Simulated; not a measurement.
# Single-point calculation, with input and output: Pt (part 2 of 2)

Pt (Fm-3m, 27 atoms in the cell); DFT PBE, scalar-relativistic, plane waves, PAW, no spin polarisation; cutoff 420 eV, 4×4×4 k-mesh, Gaussian smearing of 0.1 eV. The structure derives from a Materials Project entry. It belongs to a series of runs on one base structure; here: the perfect crystal in a cell of 27 atoms.

### Log, continued
```
  k-point 1: bands = ["-76.0723", "-76.0603", "-76.0545", "-76.0545", "-76.0545", "-76.0505", "-76.0505", "-76.0505", "-76.0504", "-76.0504", ... 82 levels left out ..., "-30.1488", "-30.1488", "-30.1474", "-30.1474", "-30.1474", "-30.1408", "-30.1408", "-30.1408", "-30.1398", "-30.1398", "-30.1398", "-30.1226", "-30.1226", "-30.1204", "-30.0963", "-30.0963", "12.7255", "14.4511", "15.1905", "15.1905", "15.1905", "15.3100", "15.4616", "15.4616", "15.4616", "15.7546", "15.7546", "15.7546", "15.9396",
      "15.9396", "15.9396", "16.3769", "16.3769", "16.3769", "16.4579", "16.4579", "16.4579", "16.8318", "16.8318", "16.8318", "16.8958", "16.8958", "16.8958", "16.8958", "16.8958", "16.8958", "16.9681", "16.9681", "16.9681", "17.1529", "17.1529", "17.1529", "17.5912", "17.5912", "17.5912", "17.5912", "17.5912", "17.5912", "17.9197", "17.9197", "17.9197", "18.3817", "18.4399", "18.4399", "18.4399", "18.5462", "18.5462", "18.5462", "18.5980",
      "18.6199", "18.6199", "18.6199", "18.6199", "18.6199", "18.6199", "18.7123", "18.7123", "18.7123", "18.7213", "18.7213", "18.8132", "18.8132", "18.8600", "18.8600", "18.8600", "18.9748", "18.9748", "18.9748", "19.0659", "19.0659", "19.1608", "19.1608", "19.1608", "19.2694", "19.2694", "19.2694", "19.2742", "19.2742", "19.2742", "19.5016", "19.5016", "19.5016", "19.9433", "19.9433", "19.9433", "20.3864", "20.3864", "20.3864", "20.3864",
      "20.3864", "20.3864", "20.4425", "20.4425", "20.4425", "20.5439", "20.5439", "20.5439", "20.6925", "20.6925", "20.8345", "20.9073", "20.9073", "20.9073", "20.9209", "20.9209", "21.2622", "21.2622", "21.2622", "21.2705", "21.2705", "21.2705", "21.3609", "21.3609", "21.3609", "21.3613", "21.3613", "21.3613", "21.4239", "21.4239", "21.4239", "21.6773", "21.6773", "21.6773", "21.8372", "21.8372", "21.8372", "21.9569", "21.9569", "21.9569",
      "21.9569", "21.9569", "21.9569", "22.0882", "22.0882", "22.2170", "22.2170", "22.2170", "22.3100", "22.3100", "22.3100", "22.5249", "22.5249", "22.5249", "22.8451", "22.8451", "22.8451", "25.2983", "25.2983", "25.2983", "26.8730", "26.8730", "26.8730", "26.8730", "26.8730", "26.8730", "27.8296", "27.8296", "27.8296", "28.3446", "28.3446", "28.3446", "29.3920", "29.4957", "29.4957", "29.4957", "29.4957", "29.4957", "29.4957", "30.6473",
      "30.6473", "30.6473", "31.3988", "31.3988", "31.3988", "32.8907", "32.8907", "32.8907", "33.0640", "33.0640", "33.0640"]
  k-point 2: bands = ["-76.0672", "-76.0672", "-76.0534", "-76.0534", "-76.0534", "-76.0534", "-76.0534", "-76.0534", "-76.0465", "-76.0465", ... 82 levels left out ..., "-30.1662", "-30.1662", "-30.1662", "-30.1662", "-30.1530", "-30.1530", "-30.1530", "-30.1530", "-30.1530", "-30.1530", "-30.1528", "-30.1528", "-30.1074", "-30.1074", "-30.1074", "-30.1074", "13.4728", "13.4728", "15.3213", "15.5071", "15.5071", "15.5071", "15.5071", "15.5071", "15.5071", "16.1140", "16.1140", "16.1140", "16.1140",
      "16.1140", "16.1140", "16.1427", "16.1427", "16.1427", "16.1427", "16.1427", "16.1427", "16.6709", "16.6709", "16.6709", "16.6709", "16.6709", "16.6709", "17.2159", "17.2159", "17.2159", "17.2159", "17.2159", "17.2159", "17.3320", "17.3320", "17.3320", "17.3320", "17.3320", "17.3320", "17.5874", "17.5874", "17.5874", "17.5874", "17.5874", "17.5874", "18.2962", "18.2962", "18.2962", "18.2962", "18.2962", "18.2962", "18.3725", "18.3725",
      "18.4544", "18.4544", "18.4544", "18.4544", "18.4544", "18.4544", "18.6516", "18.6516", "18.8160", "18.8160", "18.8160", "18.8160", "18.8160", "18.8160", "18.9324", "18.9324", "18.9324", "18.9324", "18.9324", "18.9324", "19.0220", "19.0220", "19.0220", "19.0220", "19.3582", "19.3582", "19.3582", "19.3582", "19.3582", "19.3582", "19.7383", "19.7383", "19.7383", "19.7383", "19.7383", "19.7383", "20.0564", "20.0564", "20.0564", "20.0564",
      "20.0564", "20.0564", "20.3064", "20.3064", "20.3064", "20.3064", "20.3064", "20.3064", "20.6517", "20.6517", "20.6517", "20.6517", "21.2005", "21.2005", "21.2005", "21.2005", "21.2005", "21.2005", "21.2850", "21.2850", "21.2850", "21.2850", "21.2850", "21.2850", "21.2959", "21.2959", "21.2959", "21.2959", "21.2959", "21.2959", "21.7973", "21.7973", "21.7973", "21.7973", "21.7973", "21.7973", "21.9408", "22.1650", "22.1650", "22.1650",
      "22.1650", "22.1650", "22.1650", "22.3261", "22.3261", "22.5226", "22.5226", "22.5226", "22.5226", "22.5226", "22.5226", "23.9568", "23.9568", "23.9568", "23.9568", "23.9568", "23.9568", "25.2444", "25.2444", "25.2444", "25.2444", "25.2444", "25.2444", "27.7144", "27.7144", "27.7144", "27.7144", "27.7144", "27.7144", "27.8618", "28.2040", "28.2040", "28.2040", "28.2040", "28.2040", "28.2040", "30.5777", "30.5777", "30.5777", "30.5777",
      "30.5777", "30.5777", "30.7232", "30.7232", "30.7232", "30.7232", "30.7232", "30.7232", "34.2556", "34.2556", "34.2556"]
  k-point 7: bands = ["-76.0631", "-76.0631", "-76.0631", "-76.0631", "-76.0511", "-76.0511", "-76.0511", "-76.0511", "-76.0442", "-76.0442", ... 82 levels left out ..., "-30.1687", "-30.1687", "-30.1687", "-30.1687", "-30.1448", "-30.1448", "-30.1448", "-30.1448", "-30.1434", "-30.1434", "-30.1434", "-30.1434", "-30.1182", "-30.1182", "-30.1182", "-30.1182", "14.1194", "14.1194", "14.1194", "14.1194", "15.8471", "15.8471", "15.9269", "15.9269", "15.9269", "15.9269", "16.0540", "16.0540", "16.0540",
      "16.0540", "16.2496", "16.2496", "16.4191", "16.4191", "16.4191", "16.4191", "16.4191", "16.4191", "16.4191", "16.4191", "16.6650", "16.6650", "16.6650", "16.6650", "16.9417", "17.0063", "17.0063", "17.0063", "17.0063", "17.6261", "17.6261", "17.6261", "17.6261", "17.7696", "17.7696", "17.7696", "17.7696", "17.7696", "17.7696", "17.7696", "17.7696", "17.9469", "17.9469", "17.9469", "17.9469", "17.9860", "17.9860", "18.1858", "18.1858",
      "18.1858", "18.1858", "18.4603", "18.4603", "18.4603", "18.4603", "18.4603", "18.4603", "18.4603", "18.4603", "18.5244", "18.5244", "18.5244", "18.5244", "18.9121", "18.9121", "18.9121", "18.9121", "19.1686", "19.1686", "19.1686", "19.1686", "19.2023", "19.2023", "19.2023", "19.2023", "19.4406", "19.4406", "19.4406", "19.4406", "19.8521", "19.8521", "19.8521", "19.8521", "20.0439", "20.0439", "20.0439", "20.0439", "20.0439", "20.0439",
      "20.0439", "20.0439", "20.1057", "20.1057", "20.1057", "20.1057", "20.1409", "20.1409", "20.1409", "20.1409", "20.3353", "20.3353", "20.3353", "20.3353", "20.4080", "21.1164", "21.1164", "21.1164", "21.1164", "21.1997", "21.1997", "21.1997", "21.1997", "21.2207", "21.2207", "21.9136", "21.9136", "22.0629", "22.0629", "22.0629", "22.0629", "22.0629", "22.0629", "22.0629", "22.0629", "22.2122", "22.2122", "22.2122", "22.2122", "22.3044",
      "22.3044", "22.3044", "22.3044", "22.7530", "22.7530", "22.7555", "22.8861", "22.8861", "22.8861", "22.8861", "24.2946", "24.2946", "24.2946", "24.2946", "24.2946", "24.2946", "24.2946", "24.2946", "25.0406", "25.0406", "25.0406", "25.0406", "25.8515", "25.8515", "26.1660", "26.1660", "26.1660", "26.1660", "27.6827", "27.6827", "27.6827", "27.6827", "29.1614", "30.1919", "30.1919", "30.3845", "30.3845", "30.6472", "30.6472", "30.6472",
      "30.6472", "30.6472", "30.6472", "30.6472", "30.6472", "31.0820", "31.0820", "31.0820", "31.0820", "32.9102", "32.9102"]
```

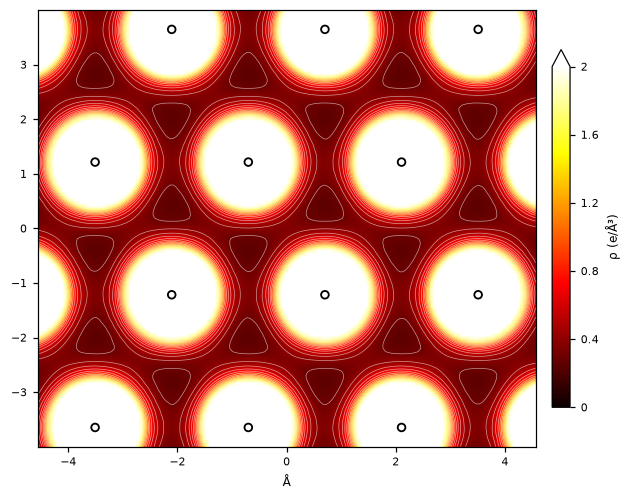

Valence pseudo-density on the (100) plane of the calculation cell. Circles mark the nuclei in the plane (Pt). The section cuts through Pt sites. Pt–Pt (2.81 Å): ρ is about 0.35 e/Å³ halfway. Away from the nuclei the density in this plane falls to 0.25 e/Å³ at its lowest. The plotted fields are those of the smooth pseudo-waves, so they aren't physical inside the PAW spheres.

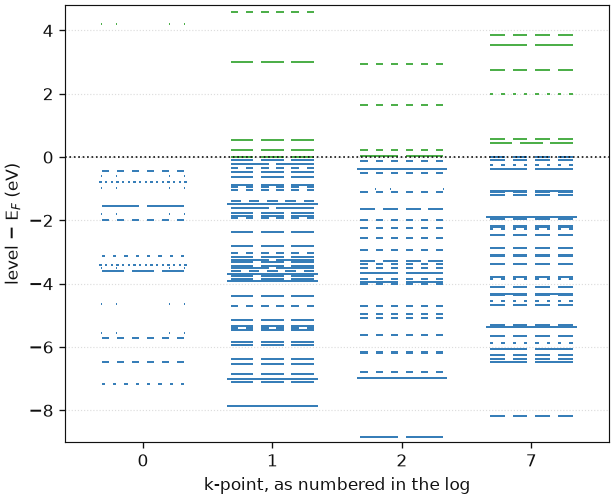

Kohn–Sham levels near the Fermi level (dotted) at the few k-points that the log prints; levels within 0.02 eV of each other stand side by side. The system is metallic on the full mesh.

The PBE single point behind this (27 atoms in its input) took 38 s of wall time on 4 threads of AMD EPYC (Zen 3), with a peak memory of 2.6 GiB. Launch command: `dft run input.yaml --threads 4 --pin off --max-ram 8192MiB --backend cpu --events-out ev --progress --plain --runs-dir out`. The host was shared, so the time is rough. The program was a development build.
